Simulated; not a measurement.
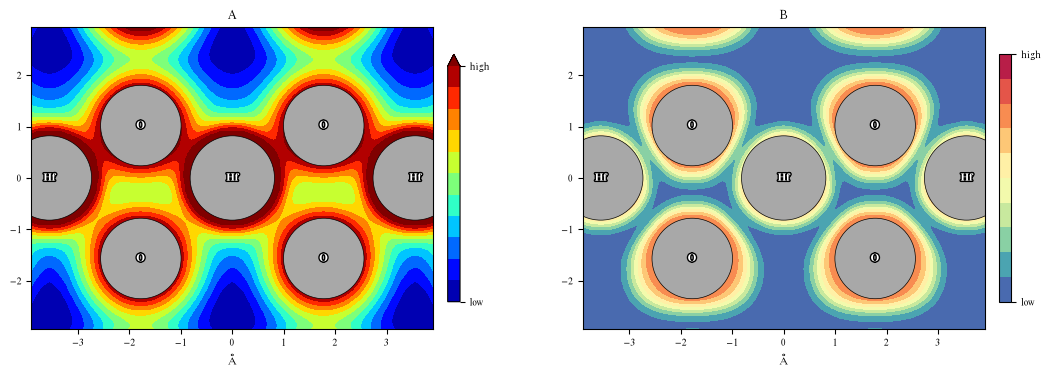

HfO$_{2}$: 2 fields on the (100) plane of the conventional cell, with unlabelled colour scales. Grey discs cover the atomic cores.

Space group P4₂/nmc; a cell that goes back to a database of computed crystals (as listed there, or changed since), not necessarily the ambient phase.

Level of theory: Kohn-Sham DFT of a periodic cell, PBEsol, spin-orbit coupling, built-in PAW.

```
Hf O
1.0
     3.55802    0.00000    0.00000
     0.00000    3.55802    0.00000
     0.00000    0.00000    5.17186
Hf O
2 4
Cartesian
  0.0000 0.0000 0.0000
  1.7790 1.7790 2.5859
  0.0000 1.7790 1.0199
  1.7790 0.0000 1.5660
  1.7790 0.0000 4.1519
  0.0000 1.7790 3.6059
```

Which field does each panel show? The fields are: electron localisation function and valence pseudo-density.

Panel A: valence pseudo-density. Panel B: electron localisation function. From the grid: Hf–O (2.05 Å): ρ is about 0.85 e/Å³ halfway; the ELF peaks at about 0.85 in the valence shell of O, 0.6 Å from its nucleus, and drops to about 0.20 between the two atoms (no shared electron pair shows on this line). Hf–O (2.37 Å): ρ at the midpoint is about 0.36 e/Å³; the ELF peaks at about 0.85 in the valence shell of O, 0.6 Å from its nucleus, and drops to about 0.10 between the two atoms; no shared electron pair shows on this line.

The PBEsol band structure with spin-orbit coupling behind this (6 atoms in its input) took 68 s of wall time on 2 threads of Intel Xeon 6975P-C (Granite Rapids), with a peak memory of 1.1 GiB. The command was `dft run input.yaml --threads 2 --pin off --max-ram 5632MiB --backend cpu --events-out ev --progress --plain --runs-dir out`. The host was shared, so the time is rough. The program was a development build.
